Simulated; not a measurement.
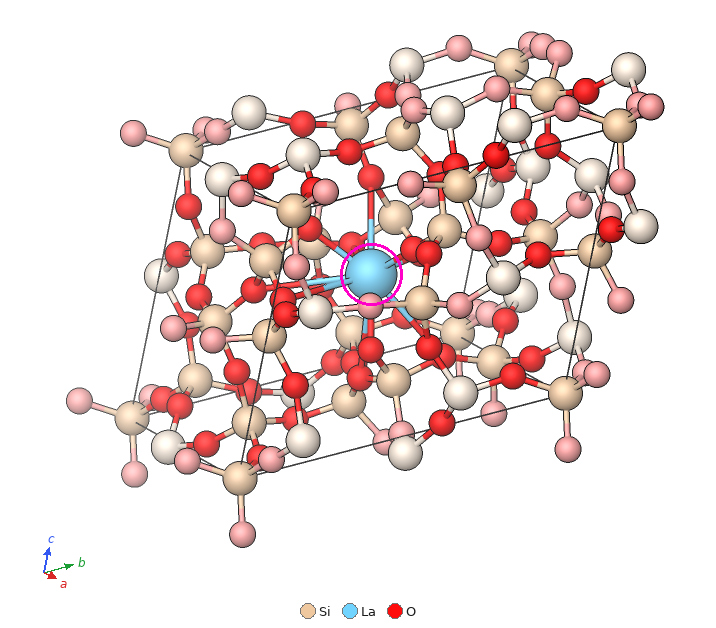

We look at a ball-and-stick model of the crystal slightly off an axis. The parallelepiped is the simulation cell. Atoms outside the box are added where they are bonded to one inside, in fainter colours.

Cell constants: a = 10.126 Å, b = 10.126 Å, c = 10.126 Å, α = 60.00°, β = 60.00°, γ = 60.00°.

Pairs joined by sticks: La–O up to 3.55 Å, O–Si up to 2.05 Å (cut-off distances).

The composition is LaSi15O32.

### Which of the Bravais lattices applies?

Rhombohedral (trigonal R) lattice; the crystal system is trigonal.

### What lies around Si?

Each Si has four O in a tetrahedral arrangement at about 1.6 to 1.7 Å.

### What extended units do the bonds make?

The bonds build a three-dimensional framework.

Origin of the cell: a structure as deposited in the Crystallography Open Database, repeated into a supercell with a point defect put in. The atoms were relaxed in a fixed cell with the program, DFT, PBE, plane-wave PAW, scalar-relativistic.

The run behind this (48 atoms in its input) took 9.7 min of wall time on one thread of Arm Neoverse V2. Launch command: `dft run input.yaml --threads 1 --pin off --max-ram 3072MiB --backend cpu --events-out ev --progress --plain --runs-dir out`. The host was shared with other jobs. The program was a development build.
